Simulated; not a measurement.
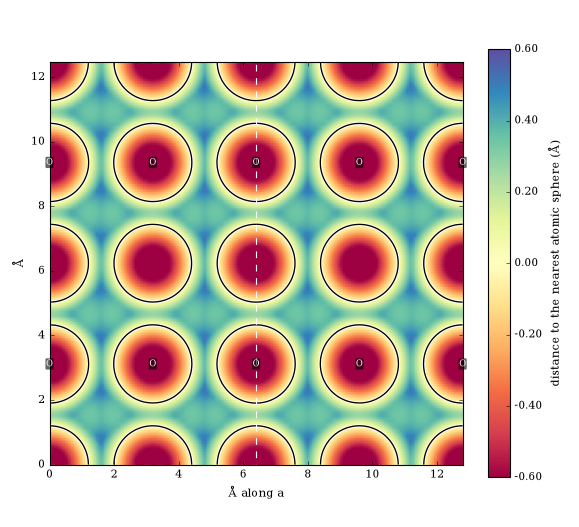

Map of the distance to the nearest atomic sphere in TiRu7O16 in space group Immm, computed on the section y = 0.250 (parallel to a and c; the dashed line is one cell). The black line marks the spheres' surfaces; positive values are empty space; unlabelled circles belong to atoms above or below the section.

Hard-sphere model; Shannon crystal radii (six-coordinate where tabulated): Ti 0.74 Å, Ru 0.76 Å, O 1.26 Å.

Origin of the cell: the geometry relaxed in a fixed cell with DFT PBE, scalar-relativistic, plane waves, PAW.

```yaml
crystal:
  lattice:
    - [6.39648, 0.00000, 0.00000]
    - [0.00000, 6.39648, 0.00000]
    - [0.00000, 0.00000, 12.47679]
  atoms:
    - { symbol: Ti, position: [0.00000, 0.00000, 0.00000] }
    - { symbol: Ru, position: [0.00000, 0.00000, 0.24824] }
    - { symbol: Ru, position: [0.50000, 0.50000, 0.00000] }
    - { symbol: Ru, position: [0.00000, 0.00000, 0.75176] }
    - { symbol: Ru, position: [0.00000, 0.50000, 0.12617] }
    - { symbol: Ru, position: [0.50000, 0.00000, 0.87431] }
    - { symbol: Ru, position: [0.50000, 0.00000, 0.12569] }
    - { symbol: Ru, position: [0.00000, 0.50000, 0.87383] }
    - { symbol: O, position: [0.00000, 0.30784, 0.00000] }
    - { symbol: O, position: [0.00000, 0.30379, 0.24991] }
    - { symbol: O, position: [0.50000, 0.80701, 0.00000] }
    - { symbol: O, position: [0.00000, 0.30379, 0.75009] }
    - { symbol: O, position: [0.69336, 0.50000, 0.12509] }
    - { symbol: O, position: [0.19697, 0.00000, 0.87661] }
    - { symbol: O, position: [0.19697, 0.00000, 0.12339] }
    - { symbol: O, position: [0.69336, 0.50000, 0.87491] }
    - { symbol: O, position: [0.00000, 0.69216, 0.00000] }
    - { symbol: O, position: [0.00000, 0.69621, 0.24991] }
    - { symbol: O, position: [0.50000, 0.19299, 0.00000] }
    - { symbol: O, position: [0.00000, 0.69621, 0.75009] }
    - { symbol: O, position: [0.30664, 0.50000, 0.12509] }
    - { symbol: O, position: [0.80303, 0.00000, 0.87661] }
    - { symbol: O, position: [0.80303, 0.00000, 0.12339] }
    - { symbol: O, position: [0.30664, 0.50000, 0.87491] }
    - { symbol: Ti, position: [0.50000, 0.50000, 0.50000] }
    - { symbol: Ru, position: [0.50000, 0.50000, 0.74824] }
    - { symbol: Ru, position: [0.00000, 0.00000, 0.50000] }
    - { symbol: Ru, position: [0.50000, 0.50000, 0.25176] }
    - { symbol: Ru, position: [0.50000, 0.00000, 0.62617] }
    - { symbol: Ru, position: [0.00000, 0.50000, 0.37431] }
    - { symbol: Ru, position: [0.00000, 0.50000, 0.62569] }
    - { symbol: Ru, position: [0.50000, 0.00000, 0.37383] }
    - { symbol: O, position: [0.50000, 0.80784, 0.50000] }
    - { symbol: O, position: [0.50000, 0.80379, 0.74991] }
    - { symbol: O, position: [0.00000, 0.30701, 0.50000] }
    - { symbol: O, position: [0.50000, 0.80379, 0.25009] }
    - { symbol: O, position: [0.19336, 0.00000, 0.62509] }
    - { symbol: O, position: [0.69697, 0.50000, 0.37661] }
    - { symbol: O, position: [0.69697, 0.50000, 0.62339] }
    - { symbol: O, position: [0.19336, 0.00000, 0.37491] }
    - { symbol: O, position: [0.50000, 0.19216, 0.50000] }
    - { symbol: O, position: [0.50000, 0.19621, 0.74991] }
    - { symbol: O, position: [0.00000, 0.69299, 0.50000] }
    - { symbol: O, position: [0.50000, 0.19621, 0.25009] }
    - { symbol: O, position: [0.80664, 0.00000, 0.62509] }
    - { symbol: O, position: [0.30303, 0.50000, 0.37661] }
    - { symbol: O, position: [0.30303, 0.50000, 0.62339] }
    - { symbol: O, position: [0.80664, 0.00000, 0.37491] }
```

Question: Where is the largest hole in this section, and how large is it?

Answer: At 0.250, 0.250, 0.313 (fractional), where the distance reaches 0.55 Å; it is enclosed by 4 O in a tetrahedral arrangement. It is the largest hole of the crystal.

Question: How much of the crystal lies outside the spheres?

Answer: About 42 % of the cell's volume, and 54 % of this section's area.

Question: What can pass through?

Answer: The largest sphere that fits anywhere has a diameter of 1.11 Å; the largest that can travel through the crystal, about 0.9 Å.

Cost: the PBE relaxation behind this (24 atoms in its input) needed 65 s of wall time on 4 threads of Arm Neoverse V2, with a peak memory of 1.4 GiB. Launch command: `dft run input.yaml --threads 4 --pin off --max-ram 10240MiB --backend cpu --events-out ev --progress --plain --runs-dir out`. The host was shared, and the program was a development build.
